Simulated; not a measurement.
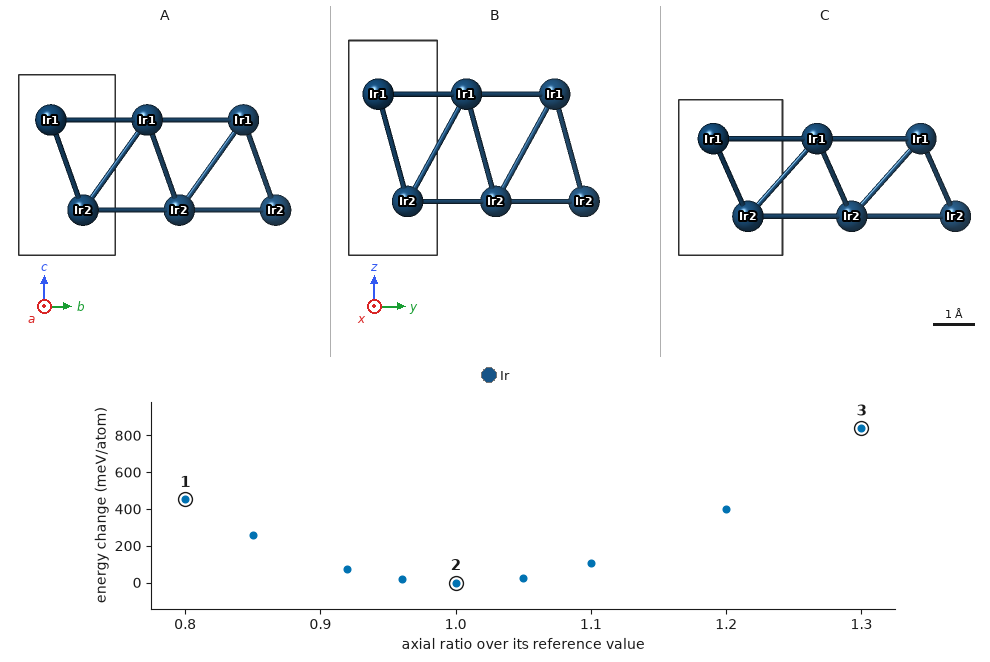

A scan of solid Ir (P6_3/mmc): the ratio of the cell's length along z to its lengths across, counted as 1 for the reference, is changed at fixed volume (a c/a path), with the atoms kept at their fractional coordinates. x, y and z are the Cartesian axes of the input. The frames are shuffled; the numbered points of the plot belong to them. Style: ball-and-stick. Shown: the cell of the calculation, repeated 3 × 3 × 1 with one cell outlined, along the a axis.

Level of theory: DFT PBEsol, scalar-relativistic, plane waves, PAW. Set-up: plane-wave cutoff 420 eV; k-point mesh 30 × 30 × 16; occupations gaussian; smearing width 0.15 eV; no spin polarisation. Energies (free energies at the smearing named) are counted from the relaxed crystal.

**Which frame belongs to which numbered point?**

Point 1 is frame C (the relative ratio 0.80, 452 meV/atom); 2 is frame A (the relative ratio 1.00, 0 meV/atom); 3 is frame B (the relative ratio 1.30, 840 meV/atom). The lowest computed point lies at the relative ratio 1.00 (0 meV/atom). The distortion keeps the space group P6_3/mmc. At the relative ratio 1.30 the cell of the drawing goes a 2.719 → 2.491 Å, b 2.719 → 2.491 Å, c 4.408 → 5.250 Å.

Timing: 9 of the runs behind this (PBEsol single point; inputs of 2 atoms) took 14 to 21 s of wall time each (median 15 s), on one thread of Intel Xeon Platinum 8488C (Sapphire Rapids). Launch command: `dft run input.yaml --threads 1 --pin off --max-ram 2560MiB --backend cpu --events-out ev --progress --plain --runs-dir out`. The hosts were shared, and the program was a development build.
